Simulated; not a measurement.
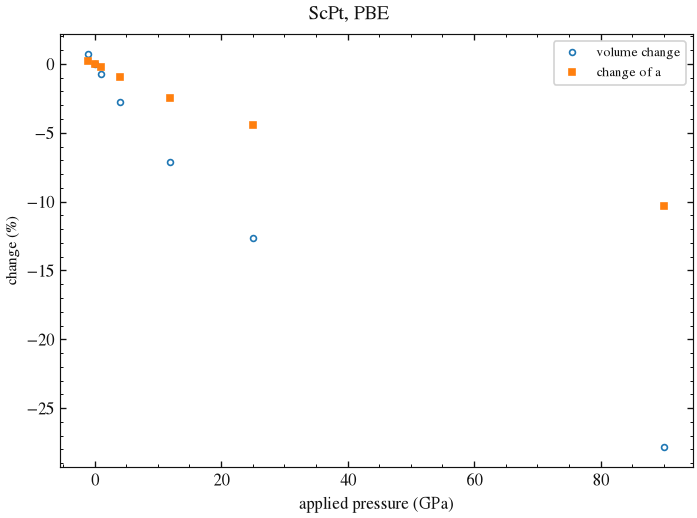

The plot gives the computed volume change and change of a against applied pressure for ScPt, space group Pm-3m (No. 221).

Cell as given: a = 3.303 Å, b = 3.303 Å, c = 3.303 Å, α = 90.00°, β = 90.00°, γ = 90.00°; 2 atoms.

Method: volume, enthalpy and cell of a crystal along a series of hydrostatic pressures at zero temperature, keeping its symmetry; changes are against the given cell; the k mesh follows the cell and the gap; plane waves with PAW datasets, Γ-centred k mesh. Level: PBE, no spin polarisation.

wave cutoff 420 eV; occupations Gaussian; k mesh at zero pressure 14×14×14; smearing width at zero pressure 0.1 eV.

The change of b equals the change of a; the change of c equals the change of a.

The point at applied pressure 50 GPa is left out of the plot. What does the calculation give there?

```csv
applied pressure (GPa),volume change (%),change of a (%)
50,-20.04,-7.19
```

Note: far from the equilibrium volume.

Time and hardware: 8 timed runs behind this (inputs of 2 atoms) took 6 to 32 s of wall time each (median 11 s), on one thread of Intel Xeon Platinum 8375C (Ice Lake), where recorded. Among them: PBE cell relaxation, 32 s. Some hosts were shared, and the program was a development build.
